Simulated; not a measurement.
System: Al, space group P6_3/mmc (No. 194).

The given structure:
```cif
data_structure
_symmetry_space_group_name_H-M 'P 1'
_symmetry_Int_Tables_number 1
_cell_length_a 2.8170
_cell_length_b 2.8170
_cell_length_c 4.6366
_cell_angle_alpha 90.000
_cell_angle_beta 90.000
_cell_angle_gamma 120.000
_cell_volume 31.86
loop_
_atom_site_label
_atom_site_type_symbol
_atom_site_fract_x
_atom_site_fract_y
_atom_site_fract_z
_atom_site_occupancy
Al1 Al 0.66667 0.33333 0.75000 1
Al2 Al 0.33333 0.66667 0.25000 1
```

Computed with an electronic-structure code: harmonic phonon frequencies at the zone centre with atoms at rest in the given cell, without the long-range term of polar modes, the three translations left out, imaginary frequencies are negative; plane waves with PAW datasets, Γ-centred k mesh. Level: PBE with D3(BJ), no spin polarisation.

wave cutoff 420 eV; k mesh 18×18×10; occupations Fermi–Dirac; smearing width 0.15 eV; pressure 0 GPa; phonon method linear response.

Predict the zone-centre optical phonon frequencies (the three acoustic modes are left out).

No frequency is imaginary, so the structure is stable to these displacements (zone-boundary modes weren't tested here). The highest mode lies at 331.8 cm⁻¹. The optical modes lie at 153.0 (×2), 331.8 cm⁻¹.

```tsv
frequency (cm⁻¹)
153.0
153.0
331.8
```

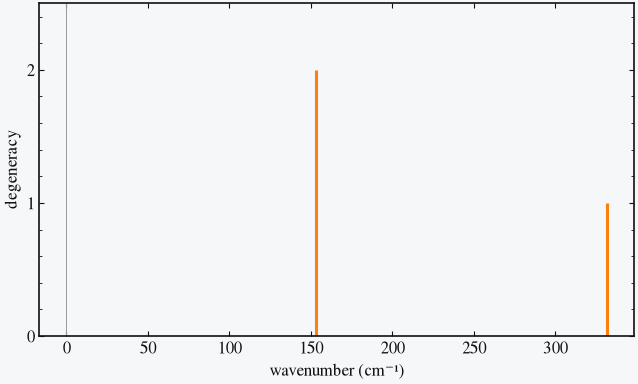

Note: metal sensitive to the k mesh.

Cost: the PBE+D3(BJ) phonon run behind this took 19 s of wall time on one thread of Intel Xeon Platinum 8488C (Sapphire Rapids), with a peak memory of 0.68 GiB. The command was `dft run input.yaml --threads 1 --pin off --max-ram 3072MiB --backend cpu --events-out ev --progress --plain --runs-dir out`. The host was shared, so the time is rough. The program was a development build.
